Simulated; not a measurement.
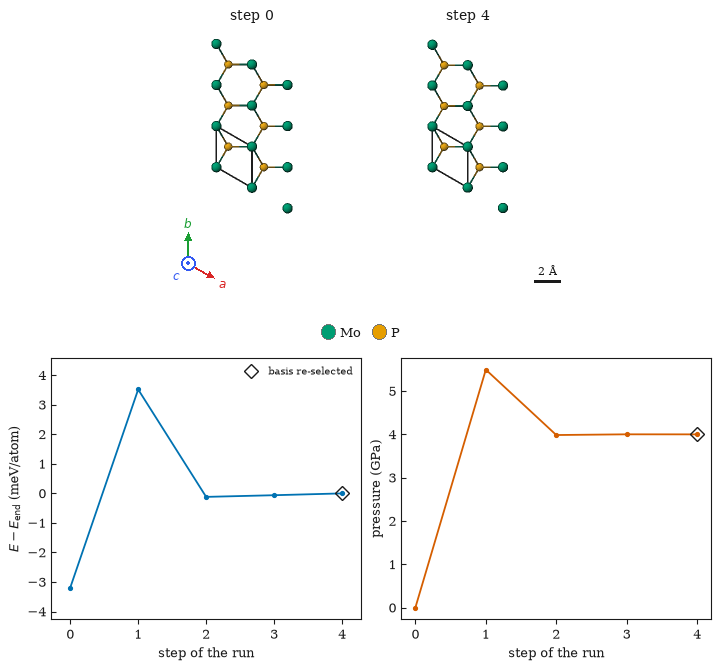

First and last geometry of a relaxation of a crystal of MoP (set up in P-6m2), with the history of the run. A ball-and-stick model of the cell of the calculation, repeated 2 × 3 × 1 with one cell outlined, seen along the c axis.

Case: relaxed at 4 GPa.

Method: DFT PBE, scalar-relativistic, plane waves, PAW. (plane-wave cutoff 420 eV; k-point mesh 18 × 18 × 14; occupations fermi dirac; smearing width 0.15 eV; target pressure 4 GPa; no spin polarisation; cell and atoms relaxed; force threshold 0.001 eV/Å; at most 60 steps)

Question: Did the run converge, and what did it change?

Answer: It converged. No atom moves by more than 0.005 Å relative to the cell. Cell: a = b 3.244 → 3.221 Å (−0.7 %), c 3.193 → 3.182 Å (−0.3 %). Volume −1.8 %. Some distances before and after: Mo–P 2.461 → 2.447 Å. The space group stays P-6m2 (No. 187). Over 3 accepted moves (4 points after the start) the energy rises by 3.2 meV per atom. With the target pressure of 4 GPa, the enthalpy E + pV changes by −3.3 meV per atom. All forces vanish by symmetry, so only the cell relaxes. The pressure goes from 0.00 to 4.00 GPa. The SCF was repeated once at an unchanged geometry on a basis and grid sized afresh for the cell, which shifted the energy by 0.1 meV per atom at most. Cost: 67 s on 1 thread of Arm Neoverse V1, on a shared host, peak memory 0.44 GiB.

| step | E − E(0), meV/atom | pressure, GPa | volume, Å³/atom | note |
| --- | --- | --- | --- | --- |
| 0 | 0.00 | 0.00 | 14.553 |  |
| 1 | 6.71 | 5.49 | 14.186 |  |
| 2 | 3.08 | 3.99 | 14.295 |  |
| 3 | 3.13 | 4.00 | 14.293 |  |
| 4 | 3.19 | 4.00 | 14.293 | same geometry, new basis |
